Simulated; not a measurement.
**MoTe2: single-point calculation**

System: MoTe2 (slab, 6 atoms in the cell).
Method: DFT PBE+D3(BJ), scalar-relativistic, plane waves, PAW, PAW set soft_1, no spin polarisation.

The structure derives from an entry of the Crystallography Open Database. Figures and captions count atoms from 1; the log counts them from 0 in places.

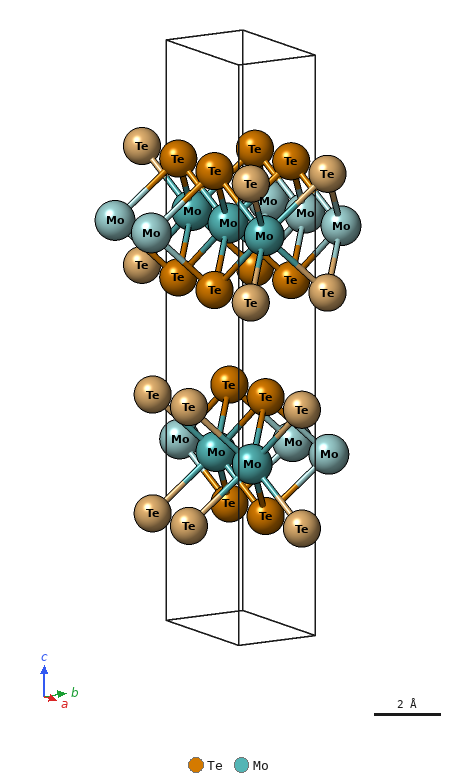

*The structure (ball-and-stick view of the 2 × 1 repeat of the cell, with the vacuum cut short, seen slightly off an axis; neighbours outside the cell are drawn fainter). An atom can appear more than once, as a periodic image.*

Near neighbours in the periodic cell (some may lie outside the picture): Te has 3 Mo at 2.72 Å; Mo has 6 Te at 2.72 Å.

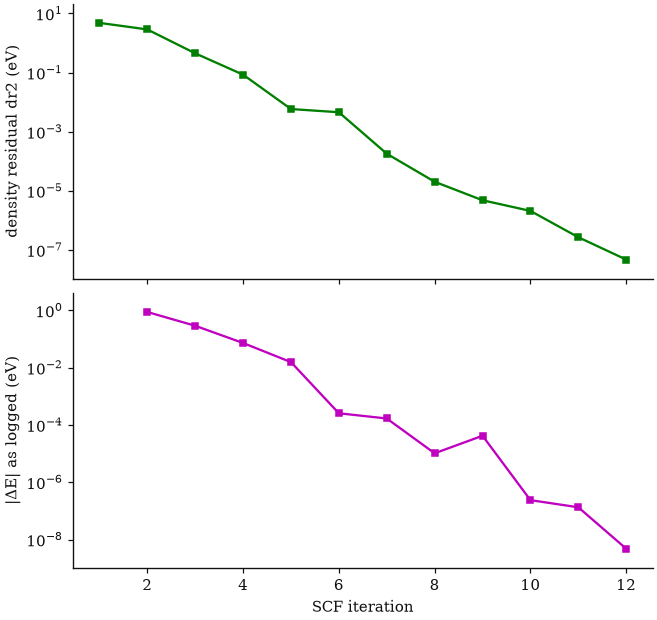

*Convergence of the self-consistent field: density residual dr2 and size of the energy change against the SCF iteration.*

The residual falls at every step.

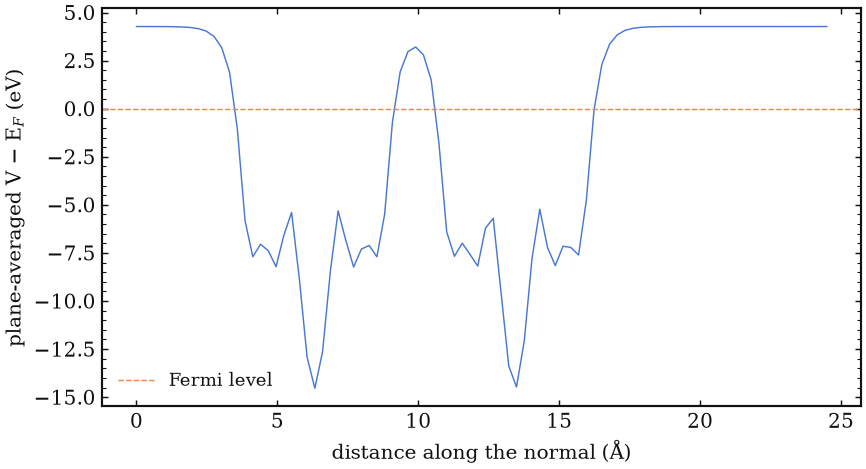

*Plane average of the electrostatic potential energy of an electron across the cell, from the Fermi level.*

The vacuum level lies 4.27 eV above the Fermi level.

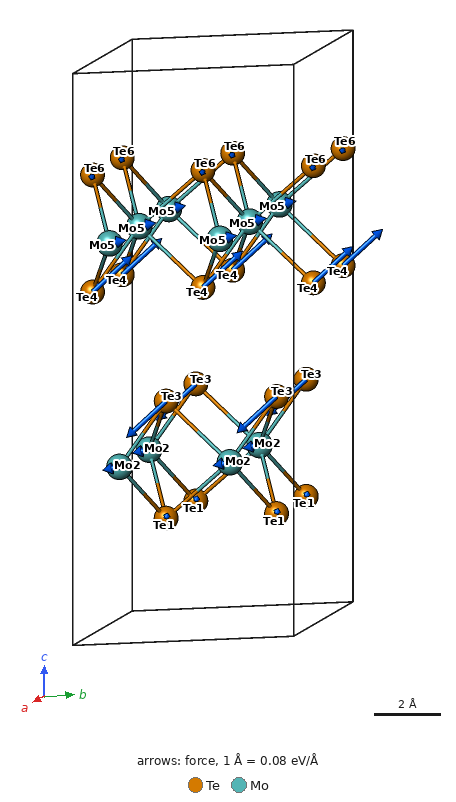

*Forces on the atoms as blue arrows (ball-and-stick view of the 2 × 2 repeat of the cell, with the vacuum cut short, seen slightly off an axis; atoms are numbered from 1 in the order of the input).*

The largest act on Te3, Te4 (0.13 eV/Å); Mo2, Mo5 (0.04 eV/Å). The geometry is not a stationary point of this energy.

The input that produced these results follows, with the program's output.

### The input
```yaml
crystal:
  lattice:
    - [3.5038817003, 0.0, 0.0]
    - [-1.7519408501, 3.0344505643, 0.0]
    - [0.0, 0.0, 24.767719909]
  atoms:
    - { symbol: Te, position: [0.3333333333, 0.6666666667, 0.1816881011] }
    - { symbol: Mo, position: [0.6666666667, 0.3333333333, 0.2550468917] }
    - { symbol: Te, position: [0.3333333333, 0.6666666667, 0.3284056823] }
    - { symbol: Te, position: [0.3333333333, 1.0, 0.4689111471] }
    - { symbol: Mo, position: [0.0, 1.3333333333, 0.5422699377] }
    - { symbol: Te, position: [0.3333333333, 1.0, 0.6156287282] }
basis:
  ecutwfc: 420
kpoints:
  mp_grid: { grid: [9, 9, 1] }
hamiltonian:
  xc: pbe
  pseudopotentials: { kind: paw, paw: { folder: soft_1 } }
  dispersion: d3bj
scf:
  occupations: { method: gaussian, width: 0.05 }
output:
  forces: true
  eigenvalues: true
efield:
  axis: 3
  dipole_correction: true
  ramp_width: 0.04
```

Launch command:
```bash
dft run input.yaml --threads 1 --pin off --max-ram 3072MiB --backend cpu --events-out ev --progress --plain --runs-dir out
```

### The program's output
```
Engine: dft, x86_64-unknown-linux-gnu
Pseudopotentials: kind: paw
Pseudopotential: Te, paw, valence charge 16, recommended cutoff 420 eV (normal), [file]
Pseudopotential: Mo, paw, valence charge 14, recommended cutoff 420 eV (normal), [file]
Functional definition: PBE
  parameter kappa = 0.804
  parameter beta = 0.06672455060314922
  exchange = pbe_x(kappa = kappa, mu = beta*pi^2/3)
  correlation = pbe_c(beta = beta)
Crystal: 6 atoms, lattice volume = 263.339 Å³
Basis set: ecut = 420 eV, 5141 PW (Γ), exchange–correlation on 48×48×360 points (8 copies of the dense FFT grid, shifted against one another)
Bands: 56, of which v1, the nominal top of the filled ones, is band 46 counted from 1 (45 counted from 0)
Symmetry: 1 space group operations
k-points: 41 of 81 (time reversal used)
Non-local potential: Te, projectors of the file, l = 0: 2, l = 1: 2, l = 2: 2, l = 3: 1
Non-local potential: Mo, projectors of the file, l = 0: 3, l = 1: 2, l = 2: 2, l = 3: 1
PAW form: soft (Blöchl's): semilocal exchange-correlation on the pseudo side does not see the compensation charge
PAW one-centre angular grid: Te, 590 points (default); XC on 64 Gauss nodes
PAW one-centre angular grid: Mo, 590 points (default); XC on 64 Gauss nodes
Initial density: superposition of atomic densities (neutral atoms: chi_scale 0, normalization atom)
Initial wavefunctions: pseudopotential atomic-orbital guess
Functional: x = pbe(κ = 0.804, μ = 0.2195149727645171), c = pbe(β = 0.06672455060314922)
SCF iter   1: F=—  HF=-37837.842828 eV  |F-HF|=—  |Δ(HF+E_count)|=         —  Δρ=3.68e-2  dr2=4.82e0  ethr=3.10e-3  p=-0.000 e·Å  D=-8.90e-8 V/Å  ΔV_dip=0.00 eV  dr2_dipole=1.44e-8  V_vac-E_F(+/−)=4.99/4.99 eV  ⟨swp⟩=12.0  Hψ=10943  notcnv=0
efield: sawtooth ramp at fractional position 0.8787 (placed from the atoms, in the widest stretch of the axis that holds none; the zero of the levels goes with the place), width 0.0400; the density the first Hamiltonian is built on has a dipole p = -0.000 e·Å; the dipole correction subtracts the counter field D = -8.90e-8 V/Å, which shifts the + side's vacuum level by +0.00 eV against the − side's; the planar-averaged density in the ramp window peaks in size at 5.7e-7 e/Å³
preconditioner: auto → Resta (q_TF=auto, 2.290 Å⁻¹)  ε∞=4.2  [insulator: Δε(μ)=1.143 eV  Ē_g=7.691 eV  σ=0.050 eV  W_gap=1.00  n_scr=60 (ndim 8)  ℏωp=13.7 eV  f_vac=0.421  D(μ)=0.00/eV (n_scr^D=0)  ε∞_Penn≈4.2  vacuum switching on, ρ_ref=4.3e-3 e/Å³]
SCF iter   2: F=—  HF=-37836.958799 eV  |F-HF|=—  |Δ(HF+E_count)|=   8.84e-1  Δρ=1.64e-2  dr2=2.89e0  ethr=3.10e-3  p=-0.000 e·Å  D=-1.54e-5 V/Å  ΔV_dip=0.00 eV  dr2_dipole=1.39e-8  V_vac-E_F(+/−)=5.32/5.32 eV  ⟨swp⟩=3.0  Hψ=4217  notcnv=0  defer=120
SCF iter   3: F=—  HF=-37836.667105 eV  |F-HF|=—  |Δ(HF+E_count)|=   2.92e-1  Δρ=1.19e-2  dr2=4.51e-1  ethr=3.10e-3  p=-0.000 e·Å  D=-2.98e-7 V/Å  ΔV_dip=0.00 eV  dr2_dipole=3.11e-9  V_vac-E_F(+/−)=4.60/4.60 eV  ⟨swp⟩=2.6  Hψ=2935  notcnv=0  defer=120
SCF iter   4: F=—  HF=-37836.593970 eV  |F-HF|=—  |Δ(HF+E_count)|=   7.31e-2  Δρ=5.11e-3  dr2=8.56e-2  ethr=4.90e-4  p=-0.000 e·Å  D=-6.14e-6 V/Å  ΔV_dip=0.00 eV  dr2_dipole=5.73e-9  V_vac-E_F(+/−)=4.51/4.51 eV  ⟨swp⟩=2.0  Hψ=3098  notcnv=0  defer=120
SCF iter   5: F=—  HF=-37836.578220 eV  |F-HF|=—  |Δ(HF+E_count)|=   1.57e-2  Δρ=1.03e-3  dr2=5.89e-3  ethr=9.31e-5  p=0.000 e·Å  D=2.48e-5 V/Å  ΔV_dip=-0.00 eV  dr2_dipole=1.16e-7  V_vac-E_F(+/−)=4.35/4.35 eV  ⟨swp⟩=2.0  Hψ=3125  notcnv=0  defer=120
SCF iter   6: F=—  HF=-37836.577963 eV  |F-HF|=—  |Δ(HF+E_count)|=   2.57e-4  Δρ=3.88e-4  dr2=4.59e-3  ethr=6.41e-6  p=-0.000 e·Å  D=-3.78e-5 V/Å  ΔV_dip=0.00 eV  dr2_dipole=2.73e-7  V_vac-E_F(+/−)=4.34/4.34 eV  ⟨swp⟩=2.2  Hψ=2869  notcnv=0  defer=120
SCF iter   7: F=—  HF=-37836.577794 eV  |F-HF|=—  |Δ(HF+E_count)|=   1.69e-4  Δρ=1.58e-4  dr2=1.82e-4  ethr=4.99e-6  p=0.000 e·Å  D=2.46e-6 V/Å  ΔV_dip=-0.00 eV  dr2_dipole=3.21e-9  V_vac-E_F(+/−)=4.30/4.30 eV  ⟨swp⟩=2.0  Hψ=2437  notcnv=0  defer=120
SCF iter   8: F=—  HF=-37836.577784 eV  |F-HF|=—  |Δ(HF+E_count)|=   1.03e-5  Δρ=6.11e-5  dr2=2.05e-5  ethr=1.98e-7  p=-0.000 e·Å  D=-3.17e-5 V/Å  ΔV_dip=0.00 eV  dr2_dipole=1.90e-7  V_vac-E_F(+/−)=4.28/4.28 eV  ⟨swp⟩=3.1  Hψ=4285  notcnv=0  defer=120
SCF iter   9: F=—  HF=-37836.577826 eV  |F-HF|=—  |Δ(HF+E_count)|=   4.22e-5  Δρ=2.29e-5  dr2=4.86e-6  ethr=2.22e-8  p=0.000 e·Å  D=7.16e-5 V/Å  ΔV_dip=-0.00 eV  dr2_dipole=1.04e-6  V_vac-E_F(+/−)=4.27/4.27 eV  ⟨swp⟩=2.0  Hψ=2758  notcnv=0  defer=120
SCF iter  10: F=—  HF=-37836.577826 eV  |F-HF|=—  |Δ(HF+E_count)|=   2.38e-7  Δρ=1.46e-5  dr2=2.12e-6  ethr=5.28e-9  p=-0.000 e·Å  D=-4.85e-5 V/Å  ΔV_dip=0.00 eV  dr2_dipole=4.74e-7  V_vac-E_F(+/−)=4.27/4.27 eV  ⟨swp⟩=2.0  Hψ=2655  notcnv=0  defer=120
SCF iter  11: F=—  HF=-37836.577826 eV  |F-HF|=—  |Δ(HF+E_count)|=   1.34e-7  Δρ=6.02e-6  dr2=2.73e-7  ethr=2.30e-9  p=-0.000 e·Å  D=-1.72e-5 V/Å  ΔV_dip=0.00 eV  dr2_dipole=5.47e-8  V_vac-E_F(+/−)=4.27/4.27 eV  ⟨swp⟩=1.7  Hψ=2376  notcnv=0  defer=120
SCF iter  12: F=-37836.577826 eV  HF=-37836.577826 eV  |F-HF|=3.88e-8  |Δ(HF+E_count)|=   4.79e-9  Δρ=2.23e-6  dr2=4.79e-8  ethr=1.09e-10  p=0.000 e·Å  D=2.41e-6 V/Å  ΔV_dip=-0.00 eV  dr2_dipole=7.12e-10  V_vac-E_F(+/−)=4.27/4.27 eV  ⟨swp⟩=14.8  Hψ=10636  notcnv=0
SCF 1 converged in 12 iterations: F = -37836.577826 eV  dr2 = 4.79e-8
  greatest PAW one-centre occupation: 0.999 electrons in one spin orbital (limit 2), on the Mo atom at site 1 (counted from 0), in its partial waves of l = 0
SCF converged after 12 iterations
Free energy (F): -37836.577826 eV
Harris-Foulkes:  -37836.577826 eV  (|F-HF|=3.88e-8)
Internal energy: -37836.577826 eV  (E = F + TS)
E sigma→0 (E₀):  -37836.577826 eV
Fermi energy:    5.488719 eV
Dipole field:    D = -0.000029 V/Å  (p = -0.000042 e·Å, saw-weighted, corrected)
Work function:   Φ+ = 4.2715 eV   Φ− = 4.2708 eV
Levels:          The Fermi level and band energies are counted from a zero that moves with the ramp; work functions are not
--- Per-component energies (eV) ---
  E_band       = -1822.980352
  E_kinetic    = 1536.485151
  E_local      = -70501.107560  (includes V_loc(G=0)·N_el)
  E_nonlocal   = 565.214573
  E_hartree    = 34666.424806
  E_xc         = -842.419961
  E_vxc        = -847.472319  (∫ρ·V_xc dr)
  E_paw        = -25112.401683  (= ΣΔE_a)
  E_vpaw       = -1908.956140  (= ΣTr[D̂ρ^β])
  E_aug_tail   = 0.000465  (compensation charges beyond the density's cutoff)
  E_efield     = 0.000000  (sawtooth field / dipole correction)
  E_vefield    = 0.000000  (∫n·V_field dr)
  E_ewald      = 21854.015576
  E_disp       = -2.789191  (pairwise vdW)
  E_smearing   = -0.000000  (= −TS)
  E_closure    = 0.000000  (closes the sum)
  Σ components = -37836.577826   (vs F -37836.577826, Δ=0.00e0)
--- Forces (eV/Å), atoms counted from 1 ---
  atom   1  Te     0.00321802     0.00511644     0.01466151
  atom   2  Mo     0.00204694    -0.04369537    -0.01026119
  atom   3  Te     0.03549518    -0.09249095    -0.09020470
  atom   4  Te    -0.03549541     0.09249155     0.09012205
  atom   5  Mo    -0.00204657     0.04369472     0.01028487
  atom   6  Te    -0.00321802    -0.00511635    -0.01460097
  max |Σ_I F_I| component: 1.57e-6 eV/Å
--- Band table (eV; the first three rows and the last of 41) ---
  k-point 0: bands = ["-55.7256", "-55.7255", "-31.6165", "-31.6163", "-31.6147", "-31.6146", "-31.6037", "-31.6036", "-31.6036", "-31.6035", "-31.5514", "-31.5506", "-31.5491", "-31.5488", "-31.5330", "-31.5325", "-31.5322", "-31.5320", "-31.5312", "-31.5286", "-31.5108", "-31.5106", "-29.8972", "-29.8970", "-29.7295", "-29.7293", "-29.7288", "-29.7286", "-7.8843", "-7.7296", "-6.9820", "-6.7645", "-0.5041", "0.1231", "2.4681", "3.3265", "3.3268", "3.3336", "3.3340", "3.6027", "4.1006", "4.1009", "4.1106", "4.1107", "4.2059", "4.9001", "8.0510", "8.0570", "8.1469", "8.1499", "8.3472", "8.3506", "8.4279", "8.4334", "9.1110", "9.3203"]
  k-point 1: bands = ["-55.7245", "-55.7243", "-31.6140", "-31.6139", "-31.6133", "-31.6133", "-31.6052", "-31.6052", "-31.6011", "-31.6010", "-31.5526", "-31.5520", "-31.5499", "-31.5497", "-31.5352", "-31.5349", "-31.5329", "-31.5328", "-31.5303", "-31.5273", "-31.5095", "-31.5093", "-29.8888", "-29.8887", "-29.7465", "-29.7463", "-29.7320", "-29.7319", "-7.7092", "-7.5550", "-6.8545", "-6.6438", "-0.3151", "0.3099", "2.3436", "2.9380", "2.9579", "3.1729", "3.4708", "3.4771", "3.8790", "3.8857", "3.9767", "4.2396", "4.2732", "4.8955", "7.3714", "7.4916", "7.4996", "7.6606", "7.9857", "8.0521", "8.2168", "8.2741", "9.3516", "9.5540"]
  k-point 2: bands = ["-55.7216", "-55.7215", "-31.6130", "-31.6130", "-31.6085", "-31.6084", "-31.6065", "-31.6064", "-31.5944", "-31.5944", "-31.5562", "-31.5559", "-31.5520", "-31.5517", "-31.5408", "-31.5407", "-31.5339", "-31.5338", "-31.5274", "-31.5243", "-31.5061", "-31.5059", "-29.8679", "-29.8677", "-29.7894", "-29.7893", "-29.7401", "-29.7399", "-7.2125", "-7.0616", "-6.4938", "-6.3045", "0.1677", "0.7639", "1.9195", "1.9624", "2.0429", "2.3615", "3.3935", "3.4028", "3.4809", "3.8523", "3.8676", "4.0392", "4.1162", "4.5102", "6.3693", "6.6779", "7.0121", "7.2751", "7.3431", "7.4434", "8.4090", "8.5013", "9.9041", "10.1059"]
  k-point 40: bands = ["-55.7167", "-55.7166", "-31.6225", "-31.6222", "-31.6038", "-31.6037", "-31.5940", "-31.5939", "-31.5858", "-31.5857", "-31.5620", "-31.5611", "-31.5582", "-31.5574", "-31.5447", "-31.5443", "-31.5362", "-31.5359", "-31.5229", "-31.5198", "-31.5006", "-31.5002", "-29.8539", "-29.8538", "-29.8325", "-29.8323", "-29.7621", "-29.7620", "-6.0859", "-5.9311", "-5.6897", "-5.5393", "-0.0239", "0.0913", "0.6498", "0.7854", "1.2334", "1.7499", "2.3192", "2.5018", "3.2274", "3.3633", "3.3956", "3.6939", "4.5441", "4.6508", "6.1810", "6.5013", "6.6505", "6.7213", "7.3788", "7.7841", "8.3169", "8.6102", "9.6832", "10.3528"]
```

### Results in brief

```tsv
quantity	value
outcome	converged
electrons treated	92
free energy	−37836.5778 eV
vacuum level above the Fermi level, top face	4.27 eV
vacuum level above the Fermi level, bottom face	4.27 eV
Fermi energy	5.489 eV
gap on the k-point mesh	1.07 eV
vacuum level above the Fermi level (upper face)	4.27 eV
largest force (length of the vector)	0.134 eV/Å
hardware	1 thread of Intel Xeon (Sapphire Rapids), 16 GiB of memory available, shared host
wall time	44 s
peak memory	0.75 GiB
```
